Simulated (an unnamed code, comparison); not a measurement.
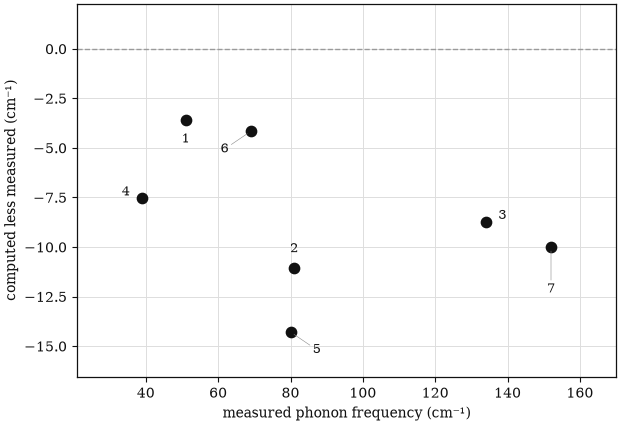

The figure shows the comparison of calculated and measured values of the phonon frequency for CsPb₂Br₅ (body-centered tetragonal), space group I4/mcm (No. 140). The deviations are plotted against the measured values. Points: 1 = A1g no.1; 2 = A1g no.2; 3 = A1g no.3; 4 = B1g no.1; 5 = B1g no.2; 6 = B2g no.1; 7 = B2g no.3.

Cell as given: a = 9.858 Å, b = 9.858 Å, c = 9.858 Å, α = 128.68°, β = 128.68°, γ = 75.53°; 16 atoms.

Calculation (unnamed code): density functional and related methods for the ideal system with static nuclei, beside a published experiment.

- measurement temperature: 80 K
- method: PBE
- wave cutoff: 420 eV
- k mesh: 4x4x4

The measurement: polarized Raman, 632.8 nm; bulk crystal.

Where a cell is printed it is the start; the values come from the cell relaxed at the level named.

### How well does the calculation follow the measurement?

The mean deviation, computed less measured, is −8.5 cm⁻¹ and the mean absolute deviation 8.5 cm⁻¹; every computed value is too low.

### Which value is missed most?

The largest miss is that of B1g no.2: 65.7 computed against 80.0 cm⁻¹ measured.

Notes kept with the whole set of runs made for this paper; some concern runs or levels that aren't shown here:
- Cells, moduli and phonons were computed without spin-orbit coupling.

Cost: 11 of the runs behind this (unnamed code) needed 4.2 s to 7.6 min of wall time each (median 58 s), on 8 threads of various AMD EPYC, Arm Neoverse and Intel Xeon processors. For example: PBE single point (16 atoms), 4.2 s; PBE phonon run, 7.1 min. The times give a sense of scale, and aren't a controlled comparison. The hosts were shared with other jobs. The unnamed code was a development build.
